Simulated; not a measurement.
## Electronic structure of TiC in real space

Input

```
crystal:
  lattice:
    - [0.0, 2.15318, 2.164]
    - [2.17482, 0.0, 2.164]
    - [2.17482, 2.15318, 0.0]
  atoms:
    - { symbol: Ti, position: [0.0, 0.0, 0.0] }
    - { symbol: C, position: [0.5, 0.5, 0.5] }
basis:
  ecutwfc: 420
kpoints:
  mp_grid: { grid: [18, 18, 18] }
hamiltonian:
  xc: pbe
scf:
  occupations: { method: gaussian, width: 0.15 }
output:
  forces: true
  stress: true
  eigenvalues: true
  write_density: true
  write_potential: true
  elf: true
  volumetric_format: npy
```

Command:

```sh
dft run input.yaml --threads 1 --pin off --max-ram 2560MiB --backend cpu --events-out ev --progress --plain --runs-dir out
```

Below, planes, directions and counts refer to the conventional cell (a = 4.31 Å, b = 4.33 Å, c = 4.35 Å, α = 90.00°, β = 90.00°, γ = 90.00°).

Space group Fmmm; changed on purpose from its base cell (strain +0.0050 x Voigt [1, -1, 0, 0, 0, 0], atoms carried along); computed without spin polarisation.

All numbers below come from DFT PBE, scalar-relativistic, plane waves, PAW.

The density is the valence pseudo-density of a PAW calculation; it isn't the true density close to the nuclei.

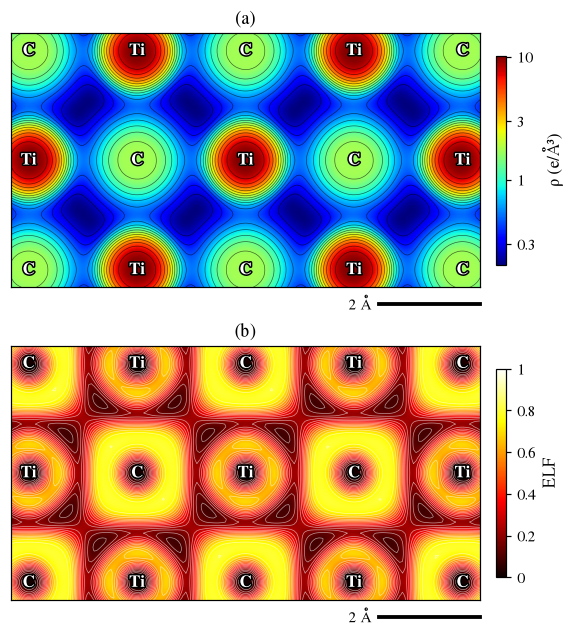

Figure 1. (a) valence charge density (pseudo); (b) electron localisation function on the (010) plane of the conventional cell.

Read the bonding off the picture.

Atoms in the plane: Ti and C.
Ti–C (2.15 Å): ρ is about 0.52 e/Å³ halfway; the ELF peaks at about 0.80 in the valence shell of C, 0.7 Å from its nucleus, and is about 0.30 at the midpoint.
Between the atoms the lowest density in this plane is 0.2 e/Å³.
The features right at Ti lie inside the PAW spheres, where the map follows smoothed inner orbitals and isn't to be read closely.

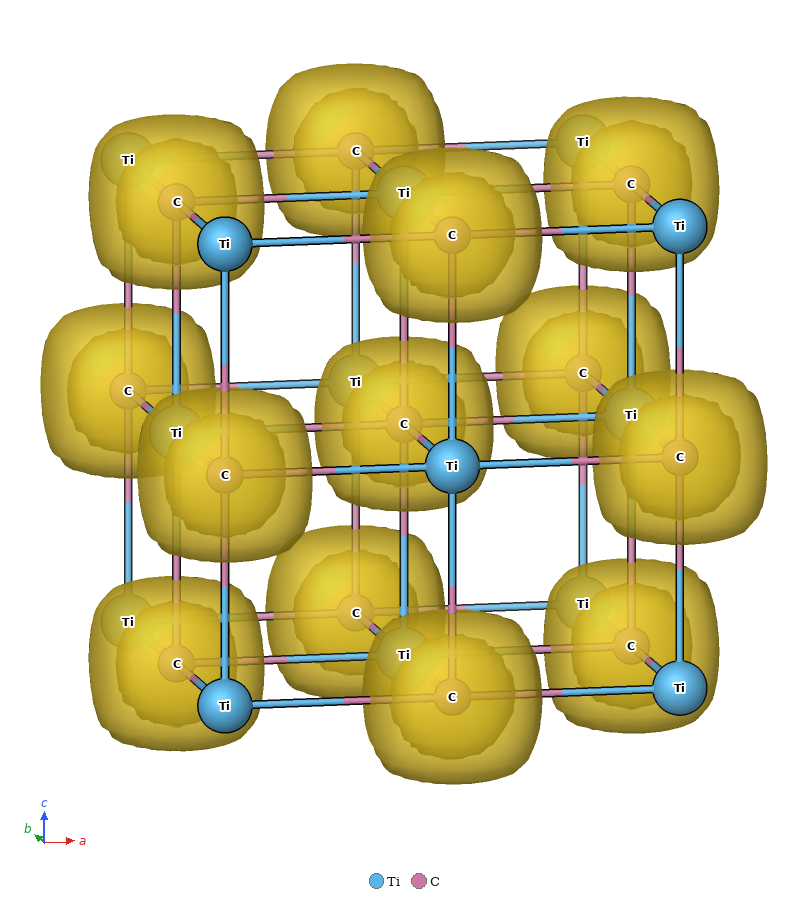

Figure 2. Isosurface of the ELF at 0.75 (yellow), seen slightly off an axis. Core shells and regions of very low density are left out. Sticks mark near contacts.

Identify the bonds, lone pairs and shells in this picture.

The surface consists of four regions wrapped around C (the valence shell of each), counted in one cell of 8 atoms. Regions shared between cells count once.

Metal or insulator at this level of theory?

It has no gap at the Fermi level at this level of theory.

The PBE single point behind this (2 atoms in its input) took 13 s of wall time on one thread of Arm Neoverse V2, with a peak memory of 0.47 GiB. The host was shared, so the time is rough. The program was a development build.
